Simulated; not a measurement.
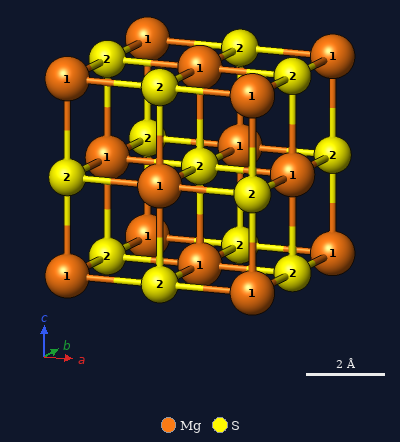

The input geometry (ball-and-stick view of the cell 4 times as large as that of the calculation, set on its symmetry axes, seen slightly off an axis; atoms are numbered from 1 in the order of the input). An atom can appear more than once, as a periodic image. Near neighbours in the periodic cell (some may lie outside the picture): Mg has 6 S at 2.60 Å; S has 6 Mg at 2.60 Å.

## GW calculation of MgS

System: MgS (Fm-3m, 2 atoms in the cell).
Method: DFT, PBE, plane waves, PAW, no spin polarisation.

The structure derives from an entry of the Crystallography Open Database. The geometry comes from this level: r2SCAN. It belongs to a series of runs on one base structure; here: G0W0 settings. Figures and captions count atoms from 1; the log counts them from 0 in places.

### The input
```yaml
crystal:
  lattice:
    - [0.0, 2.6015177399, 2.6015177399]
    - [2.6015177399, 0.0, 2.6015177399]
    - [2.6015177399, 2.6015177399, 0.0]
  atoms:
    - { symbol: Mg, position: [0.0, 0.0, 0.0] }
    - { symbol: S, position: [0.5, 0.5, 0.5] }
kpoints:
  mp_grid: { grid: [4, 4, 4] }
hamiltonian:
  xc: pbe
scf:
  occupations: { method: fixed }
gw:
  n_empty_bands: 30
  ecut_chi: 40
  qp_bands: [v1, c1]
  qp_kpoints: band_edges
  screening: { model: contour_deformation }
```

Machine: 4 threads of Arm Neoverse V2, 24 GiB of memory available, shared host.

Run as:
```bash
dft run input.yaml --threads 4 --pin off --max-ram 3686MiB --backend cpu --events-out ev --progress --plain --runs-dir out
```

### Output
```
Engine: dft, aarch64-unknown-linux-gnu
Pseudopotentials: kind: paw
Pseudopotential: Mg, paw, valence charge 10, recommended cutoff 420 eV (normal), Mg.paw
Pseudopotential: S, paw, valence charge 6, recommended cutoff 420 eV (normal), S.paw
Functional definition: PBE
  parameter kappa = 0.804
  parameter beta = 0.06672455060314922
  exchange = pbe_x(kappa = kappa, mu = beta*pi^2/3)
  correlation = pbe_c(beta = beta)
Crystal: 2 atoms, lattice volume = 35.214 Å³
Basis set: ecut = 420 eV, 701 PW (Γ)
Bands: 12, of which v1, the nominal top of the filled ones, is band 8 counted from 1 (7 counted from 0)
Symmetry: 48 space group operations
Space group: Fm-3m (ITA 225), of the structure as read, at distance tolerance 3.3e-5 Å
k-points: 8 of 64
Non-local potential: Mg, projectors of the file, l = 0: 3, l = 1: 2, l = 2: 1
Non-local potential: S, projectors of the file, l = 0: 2, l = 1: 2, l = 2: 2
PAW form: soft (Blöchl's): semilocal exchange-correlation on the pseudo side does not see the compensation charge
PAW one-centre angular grid: Mg, 110 points (default); XC on 64 Gauss nodes
PAW one-centre angular grid: S, 110 points (default); XC on 64 Gauss nodes
Initial density: superposition of atomic densities (neutral atoms: chi_scale 0, normalization atom), corrected by the library's trained network
Initial wavefunctions: pseudopotential atomic-orbital guess
Functional: x = pbe(κ = 0.804, μ = 0.2195149727645171), c = pbe(β = 0.06672455060314922)
SCF iter   1: F=—  HF=-2828.699810 eV  |F-HF|=—  |Δ(HF+E_count)|=         —  Δρ=1.25e-3  dr2=9.26e-4  ethr=1.77e-3  ⟨swp⟩=5.2  Hψ=520  notcnv=0  defer=6
preconditioner: auto → none  [insulator: Δε(μ)=2.783 eV  Ē_g=11.723 eV  n_scr=8 (ndim 8)  ℏωp=17.7 eV  f_vac=0.000  ε∞_Penn≈3.3]
SCF iter   2: F=—  HF=-2828.699273 eV  |F-HF|=—  |Δ(HF+E_count)|=   5.38e-4  Δρ=4.80e-4  dr2=1.12e-4  ethr=5.79e-6  ⟨swp⟩=2.0  Hψ=212  notcnv=0  defer=13
SCF iter   3: F=—  HF=-2828.699242 eV  |F-HF|=—  |Δ(HF+E_count)|=   3.02e-5  Δρ=1.44e-4  dr2=6.91e-6  ethr=7.01e-7  ⟨swp⟩=2.0  Hψ=122  notcnv=0  defer=10
SCF iter   4: F=—  HF=-2828.699263 eV  |F-HF|=—  |Δ(HF+E_count)|=   2.08e-5  Δρ=7.17e-5  dr2=2.78e-6  ethr=4.32e-8  ⟨swp⟩=2.0  Hψ=128  notcnv=0  defer=1
SCF iter   5: F=—  HF=-2828.699263 eV  |F-HF|=—  |Δ(HF+E_count)|=   4.95e-7  Δρ=4.14e-5  dr2=9.69e-7  ethr=1.74e-8  ⟨swp⟩=1.0  Hψ=96  notcnv=0  defer=1
SCF iter   6: F=—  HF=-2828.699262 eV  |F-HF|=—  |Δ(HF+E_count)|=   2.75e-7  Δρ=1.63e-5  dr2=1.53e-7  ethr=6.06e-9  ⟨swp⟩=2.0  Hψ=115  notcnv=0  defer=1
SCF iter   7: F=-2828.699262 eV  HF=-2828.699262 eV  |F-HF|=5.25e-9  |Δ(HF+E_count)|=   4.93e-8  Δρ=3.56e-6  dr2=7.43e-9  ethr=6.25e-10  ⟨swp⟩=4.4  Hψ=359  notcnv=0
SCF 1 converged in 7 iterations: F = -2828.699262 eV  dr2 = 7.43e-9
  greatest PAW one-centre occupation: 1.000 electrons in one spin orbital (limit 2), on the Mg atom at site 0 (counted from 0), in its partial waves of l = 0
```

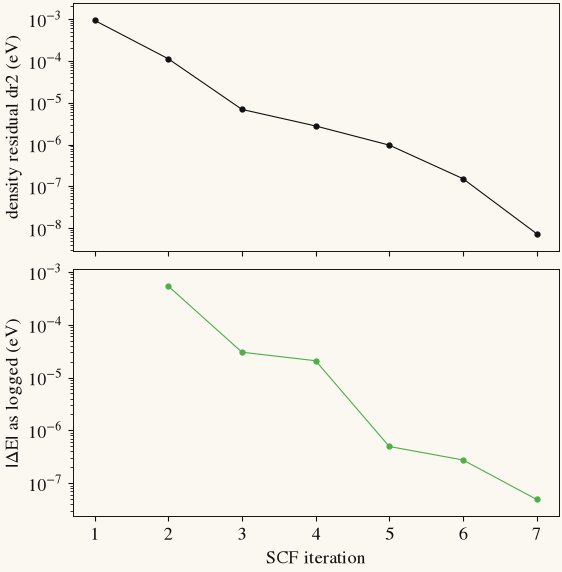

Convergence of the self-consistent field: density residual dr2 and size of the energy change against the SCF iteration. The residual falls at every step.

```
NSCF: frozen V_eff on 8 k-points
G₀W₀ screening: q 1/8
G₀W₀ screening: q 2/8 (q-point 5)
G₀W₀ screening: q 3/8 (q-point 6)
G₀W₀ screening: q 4/8 (q-point 2)
G₀W₀ screening: q 5/8 (q-point 4)
G₀W₀ screening: q 6/8 (q-point 8)
G₀W₀ screening: q 7/8 (q-point 3)
G₀W₀ screening: q 8/8 (q-point 7)
G₀W₀ self-energy: k 1/5
G₀W₀ self-energy: k 2/5
G₀W₀ self-energy: k 3/5
G₀W₀ self-energy: k 4/5
G₀W₀ self-energy: k 5/5
NSCF: frozen V_eff on 1 k-points
SCF converged after 7 iterations
Free energy (F): -2828.699262 eV
Harris-Foulkes:  -2828.699262 eV  (|F-HF|=5.25e-9)
Internal energy: -2828.699262 eV  (E = F + TS)
E sigma→0 (E₀):  -2828.699262 eV
Fermi energy:    6.419075 eV
--- Per-component energies (eV) ---
  E_band       = -331.740629
  E_kinetic    = 185.571581
  E_local      = -1665.968930  (includes V_loc(G=0)·N_el)
  E_nonlocal   = 123.357055
  E_hartree    = 593.043014
  E_xc         = -127.814624
  E_vxc        = -127.124968  (∫ρ·V_xc dr)
  E_paw        = -893.094274  (= ΣΔE_a)
  E_vpaw       = -33.661071  (= ΣTr[D̂ρ^β])
  E_aug_tail   = -0.000002  (compensation charges beyond the density's cutoff)
  E_ewald      = -1043.793083
  E_smearing   = -0.000000  (= −TS)
  E_closure    = -0.000000  (closes the sum)
  Σ components = -2828.699262   (vs F -2828.699262, Δ=0.00e0)
--- Band table (eV; the first three rows and the last of 8) ---
  k-point 0: bands = ["-68.3523", "-35.1039", "-35.1039", "-35.1039", "-6.2488", "6.4191", "6.4191", "6.4191", "10.1314", "14.3174", "14.3174", "14.3174"]
  k-point 1: bands = ["-68.3522", "-35.1072", "-35.1043", "-35.1043", "-5.6843", "3.6083", "6.0967", "6.0967", "11.3687", "14.1931", "14.1931", "14.7024"]
  k-point 2: bands = ["-68.3520", "-35.1104", "-35.1048", "-35.1048", "-4.9312", "1.5810", "5.8276", "5.8276", "10.9517", "13.2907", "13.2907", "16.5361"]
  k-point 7: bands = ["-68.3519", "-35.1080", "-35.1080", "-35.1064", "-4.5193", "3.1898", "3.1898", "4.0563", "11.6555", "14.3404", "14.3404", "14.4600"]
--- G₀W₀: contour deformation, 6 samples at zero and on the imaginary axis and 1 off it, 64 q-points, 30 empty bands' worth ---
  eigenvalues of the whole cell's RPA ε∞ on this k-mesh (on a slab, of 1 + 4πα/V) = 6.2047, 6.2047, 6.2047; static W/v taken at q = 0 is 0.161167
  bands read: the sum over 38 bands ends inside a degenerate multiplet in 1 slot, whose members it reads at an even weight; the widest, k=0: bands 37 to 39 (counted from 1) at 2/3 each
  gw.qp_kpoints: band_edges: 5 of 8 stored k-points solved, in 1 pass; an edge of the gap read off the rows below is read off those points alone
    valence top: of the k-points left out ik 5 came nearest to being solved in a further pass, in band 8 (counted from 1, as in the quasiparticle table): it holds the edge there only if its correction is more favourable than any solved in that band by at least 0.631 eV; those differ by 0.260 eV
    conduction bottom: of the k-points left out ik 3 came nearest to being solved in a further pass, in band 9 (counted from 1, as in the quasiparticle table): it holds the edge there only if its correction is more favourable than any solved in that band by at least 2.094 eV; those differ by 0.145 eV
    ik  band        ε_KS         Σx   Σc(E_QP)       V_xc       Z   E_QP_lin       E_QP  E_QP is
     0     8      6.4191   -18.5075     2.6529   -15.5068  0.7840     6.0701     6.0713  root
     0     9     10.1314    -8.3353    -3.9399   -13.0298  0.8082    10.8917    10.8861  root
     1     8      6.0967   -18.2299     2.7028   -15.1287  0.7822     5.6965     5.6982  root
     1     9     11.3687    -6.7611    -3.9844   -11.4550  0.8062    12.0836    12.0782  root
     2     8      5.8276   -18.0841     2.7725   -14.8710  0.7803     5.3848     5.3869  root
     2     9     10.9517    -6.0702    -3.8682   -10.5527  0.8099    11.5698    11.5660  root
     4     8      5.2140   -17.8080     2.8771   -14.3938  0.7761     4.6734     4.6769  root
     4     9     10.8094    -6.1831    -3.8439   -10.7863  0.8078    11.5748    11.5688  root
     6     8      4.7356   -17.7433     3.0063   -14.1289  0.7718     4.1227     4.1276  root
     6     9      9.1851    -6.7504    -3.5866   -11.0826  0.8116     9.9357     9.9307  root
```

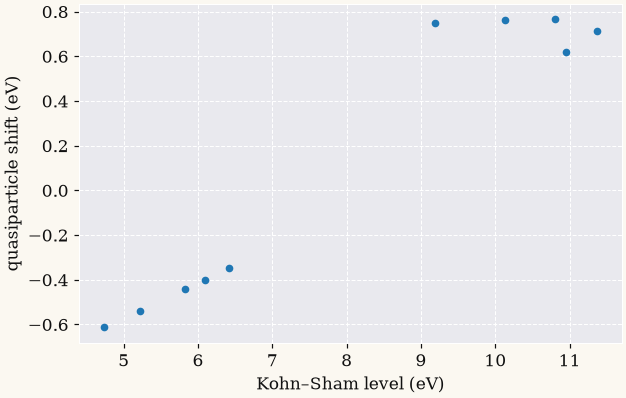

Quasiparticle corrections (linearised) against the Kohn–Sham levels, for the bands and k-points computed. On this mesh the gap goes from 2.77 to 3.86 eV.

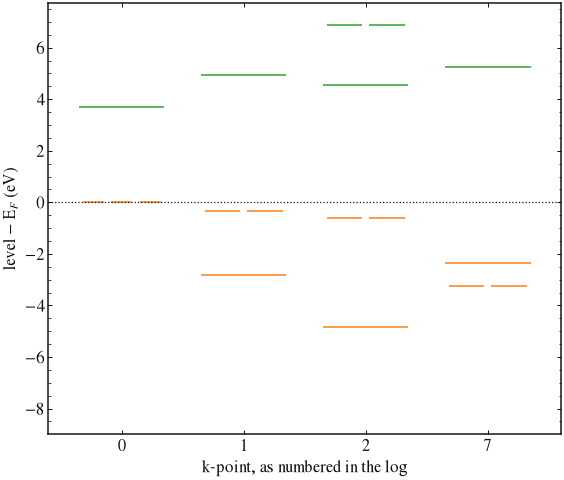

Kohn–Sham levels near the Fermi level (dotted) at the few k-points that the log prints; levels within 0.02 eV of each other stand side by side. Among these points the highest filled and lowest empty levels are 3.71 eV apart; the gap on the full mesh, 2.77 eV, has an edge at a point that isn't printed.

### Summary

| quantity | value |
| --- | --- |
| outcome | converged |
| space group (tolerance 0.01 Å) | Fm-3m (225) |
| electrons treated | 16 |
| free energy | −2828.6993 eV |
| Fermi energy | 6.419 eV |
| gap on the k-point mesh | 2.77 eV |
| quasiparticle gap on the mesh | 3.86 eV |
| wall time | 0.76 s (CPU time 2.1 s) |
| peak memory | 0.26 GiB |

### Remarks

Settings noted for this run: G0W0 settings. The GW levels are not extrapolated in basis or mesh.
